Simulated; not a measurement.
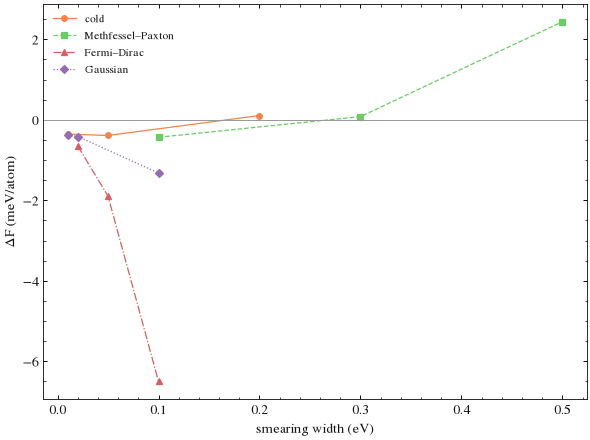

Free energy against smearing width for several smearing schemes.
The run: NbIr3 (Pm-3m, 4 atoms in the cell), by DFT PBE, scalar-relativistic, plane waves, PAW; cutoff 420 eV, 12×12×12 k-mesh.
ΔF is counted from the tetrahedron result.

Question: Which schemes tolerate a large width?

Answer: Cold smearing: within 1 meV/atom of zero at 0.2 eV. Methfessel–Paxton smearing: 2.4 meV/atom at 0.5 eV. Fermi–Dirac smearing: −6.5 meV/atom at 0.1 eV. Gaussian smearing: −1.3 meV/atom at 0.1 eV. Plain smearing lowers the free energy by a term of second order in the width; Methfessel–Paxton and cold smearing are built to cancel that term.

Cost: 13 timed runs behind this (PBE single point; inputs of 4 atoms) needed 3.9 to 5 s of wall time each (median 4 s), on 2 threads (processor not recorded). The program was a development build.
